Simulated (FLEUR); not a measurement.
**Energy of Si along an even scaling of the cell**

System: Si (4 atoms in the cell).
Method: Kohn-Sham DFT of a periodic cell, LDA, all-electron, no spin polarisation (FLEUR MaX-R8.1 (later development tree)).

The 5 runs differ only in the geometry, by an even scaling of the cell at fixed fractional positions. The structure derives from a Materials Project entry.

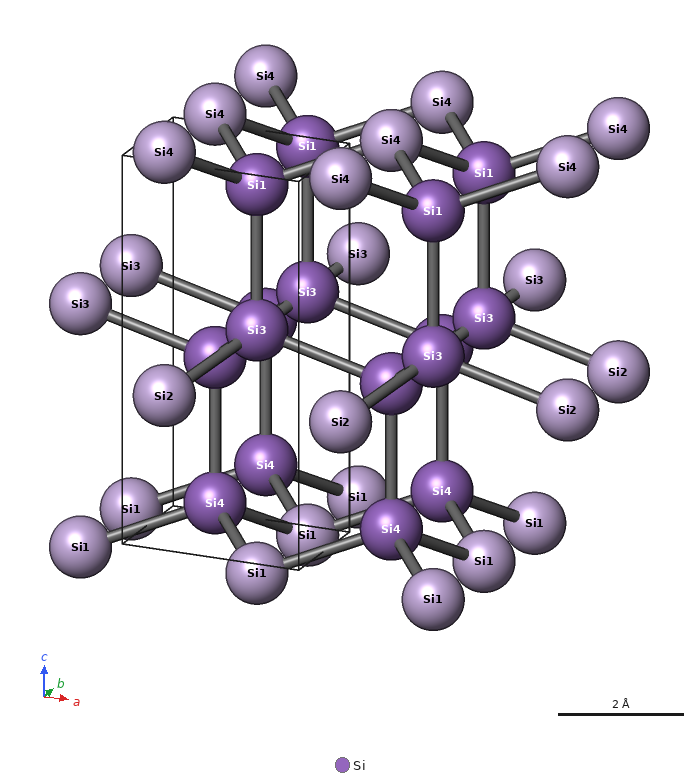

Figure 1. The structure of run 3 (ball-and-stick view of the cell of the calculation, repeated 2 × 2 × 1, seen slightly off an axis; neighbours outside the cell are drawn fainter; atoms are numbered from 1 in the order of the input). An atom can appear more than once, as a periodic image.

### Input of run 3
```
<?xml version="1.0" encoding="UTF-8" standalone="no"?>
<fleurInput fleurInputVersion="0.39">
   <comment>
      Si                                                                                                  
   </comment>
   <calculationSetup>
      <cutoffs Kmax="4.9" Gmax="15.2" GmaxXC="15.2" numbands="0"/>
      <scfLoop itmax="60" minDistance="0.00001" maxIterBroyd="15" imix="Anderson" alpha="0.05" precondParam="0.0" spinf="2.0" sdNocoIR="T"/>
      <coreElectrons ctail="T" frcor="F" kcrel="0" coretail_lmax="0"/>
      <xcFunctional name="vwn" relativisticCorrections="F"/>
      <magnetism jspins="1"/>
      <soc l_soc="F" theta="0.0" phi="0.0" spav="F"/>
      <expertModes spex="0" secvar="F"/>
      <geometryOptimization l_f="F" forcealpha="1.0" forcemix="BFGS" epsdisp="0.00001" epsforce="0.00001"/>
      <ldaU l_linMix="F" mixParam="0.05" spinf="1.0"/>
   </calculationSetup>
   <cell>
      <bzIntegration valenceElectrons="48.0" mode="hist" fermiSmearingEnergy="0.00183747">
         <kPointListSelection listName="default-1"/>
         <!-- k-points included here -->
         <xi:include xmlns:xi="http://www.w3.org/2001/XInclude" href="kpts.xml"> </xi:include>
      </bzIntegration>
      <!-- symmetry operations included here -->
      <xi:include xmlns:xi="http://www.w3.org/2001/XInclude" href="sym.xml"> </xi:include>
      <bulkLattice scale="1.0000000000">
         <bravaisMatrix>
            <row-1>    7.2401406967429782     0.0000000000000000     0.0000000000000000</row-1>
            <row-2>   -3.6200703484659753     6.2701457704363541     0.0000000000000000</row-2>
            <row-3>    0.0000000000000000     0.0000000000000000    11.9669212309946449</row-3>
         </bravaisMatrix>
      </bulkLattice>
   </cell>
   <atomSpecies>
      <species name="Silicon (Si)" element="Si" atomicNumber="14">
         <mtSphere radius="2.0" gridPoints="681" logIncrement="0.017"/>
         <atomicCutoffs lmax="8" lnonsphr="8"/>
         <electronConfig flipSpins="F">
            <coreConfig>(1s1/2)</coreConfig>
            <valenceConfig>(2s1/2) (2p1/2) (2p3/2) (3s1/2) (3p1/2) (3p3/2)</valenceConfig>
            <stateOccupation state="(3p1/2)" spinUp="0.333333" spinDown="0.333333"/>
            <stateOccupation state="(3p3/2)" spinUp="0.666667" spinDown="0.666667"/>
         </electronConfig>
         <energyParameters s="3" p="3" d="3" f="4"/>
         <lo type="SCLO" l="0" n="2" eDeriv="0"/>
         <lo type="SCLO" l="1" n="2" eDeriv="0"/>
         <lo type="SCLO" l="2" n="3" eDeriv="2"/>
         <lo type="SCLO" l="3" n="4" eDeriv="2"/>
      </species>
   </atomSpecies>
   <atomGroups>
      <atomGroup species="Silicon (Si)">
         <relPos label="                   1">-1.000/3.000 1.000/3.000 -.0630095000</relPos>
         <relPos label="                   2">1.000/3.000 -1.000/3.000 .4369905000</relPos>
         <relPos label="                   3">-1.000/3.000 1.000/3.000 -.4369905000</relPos>
         <relPos label="                   4">1.000/3.000 -1.000/3.000 .0630095000</relPos>
         <force calculate="T" relaxXYZ="TTT"/>
      </atomGroup>
   </atomGroups>
   <output dos="F" band="F" slice="F">
      <checks vchk="F" cdinf="F"/>
      <bandDOS minEnergy="-.5*Htr" maxEnergy="0.5*Htr" sigma="0.015" storeEVData="T"/>
      <vacuumDOS vacdos="F" integ="F" star="F" nstars="0" locx1="0.0" locy1="0.0" locx2="0.0" locy2="0.0" nstm="0" tworkf="0.0"/>
      <unfoldingBand unfoldBand="F" supercellX="1" supercellY="1" supercellZ="1"/>
      <plotting iplot="0" polar="F">
         <plot TwoD="T" vec1="  1.0  0.0  0.0" vec2="  0.0  1.0  0.0" vec3="  0.0  0.0  1.0" zero="  0.0  0.0  0.0" file="plot"/>
      </plotting>
      <chargeDensitySlicing numkpt="0" minEigenval="0.0" maxEigenval="0.0" nnne="0" pallst="F"/>
      <specialOutput eonly="F"/>
      <moessbauerParams electricFieldGradient="T" isomerShift="T" coreHyperfine="T" valenceHyperfine="T"/>
      <magneticCircularDichroism mcd="F" energyLo="-10.0" energyUp="0.0"/>
   </output>
  <!-- We include the file relax.xml here to enable relaxations (see documentation) -->
  <xi:include xmlns:xi="http://www.w3.org/2001/XInclude" href="relax.xml"> <xi:fallback/> </xi:include>
</fleurInput>
```

Command:
```bash
inpgen -f crystal.txt -profile fastHighL; fleur_MPI
```

Run 2 has the same physical settings and fractional positions; its lattice vectors (Å) are:
```
   3.779537    0.000000    0.000000
  -1.889768    3.273175    0.000000
   0.000000    0.000000    6.247036
```

### Results, with one run withheld

| run | volume per atom (Å³) | free energy per atom, from the lowest run given (meV) | gap on the mesh (eV) |
| --- | --- | --- | --- |
| 1 | 18.918 | 5.85 | 0.19 |
| 2 | 19.321 | ? | ? |
| 3 | 20.126 | 0.00 | 0.32 |
| 4 | 20.931 | 18.98 | 0.39 |
| 5 | 21.333 | 33.98 | 0.43 |

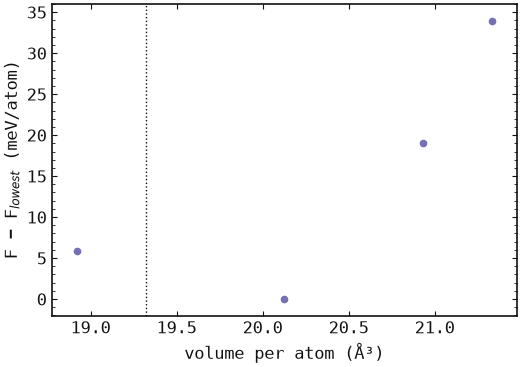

Figure 2. Free energy per atom of the runs given; the dotted line marks run 2.

What should run 2 give?

A quadratic polynomial in V^(−2/3) (the Birch–Murnaghan form), fitted to the 4 runs given, misses them by at most 0.02 meV per atom. With x = V^(−2/3) − 0.13442 Å⁻², it reads F = 2.5747 − 4013 x + 7.0356e+05 x² (meV per atom). At run 2 it gives −1.32 meV per atom, and the run itself gives −1.36. The fit has its minimum at 19.662 Å³ per atom, where V d²F/dV² gives 96 GPa. Cell shape and fractional positions are held, so this is the stiffness under even scaling; the relaxed bulk modulus wasn't computed. The gap on the mesh goes, without turning, from 0.19 eV in run 1 to 0.43 eV in run 5; run 2 has 0.23 eV. These are gaps of this functional on this mesh, which can miss the band edges; they aren't the measured gap.

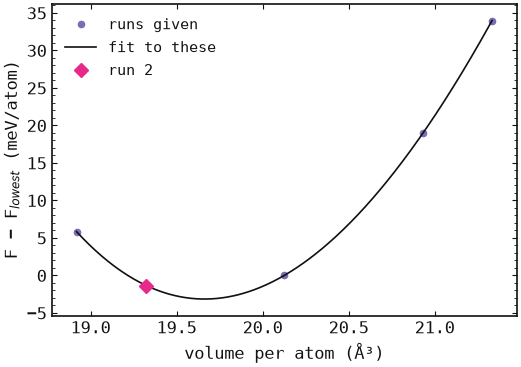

Figure 3. The fit and the withheld run.

### Output (run 2)
```
Welcome to FLEUR        (www.flapw.de)
      MaX-Release 8.1          (www.max-centre.eu)

 ========== k-point set info ==========
 Selected k-point list: default-1
 k-point list type: mesh
 8 x 8 x 4
 Number of k points: 30

 ------------Calculation Setup---------------------------
 Number of MPI-tasks      :            1
 Number of PE/node        :            1
 Number of OMP-threads    :            1
 Most efficient MPI parallelization for:
           1           2           3           5           6          10          15          30
 Additional eigenvalue parallelization possible
 Number of basis functions:         1170
 Approximate size of matrices (H+S) per k-point:         0.020 GB
 --------------------------------------------------------

 Iteration:     1   Distance:       8.33360171 me/bohr^3

 Iteration:     2   Distance:       7.85532064 me/bohr^3

 Iteration:     3   Distance:       1.08582648 me/bohr^3

 Iteration:     4   Distance:       1.07715644 me/bohr^3

 Iteration:     5   Distance:       0.51005125 me/bohr^3

 Iteration:     6   Distance:       0.02522907 me/bohr^3

 Iteration:     7   Distance:       0.01480699 me/bohr^3

 Iteration:     8   Distance:       0.00187686 me/bohr^3

 Iteration:     9   Distance:       0.00068188 me/bohr^3

 Iteration:    10   Distance:       0.00029093 me/bohr^3

 Iteration:    11   Distance:       0.00003088 me/bohr^3

 Iteration:    12   Distance:       0.00001851 me/bohr^3

 Iteration:    13   Distance:       0.00000395 me/bohr^3

 ********************************************************************
 Run finished successfully
 Stop message:
   all done
 ********************************************************************
```

Cost: 5 timed runs behind this (LDA equation of state; inputs of 4 atoms) needed 2.6 to 3.4 min of wall time each (median 2.8 min), on one thread of Arm Neoverse V2. The hosts were shared with other jobs, which can slow a run.
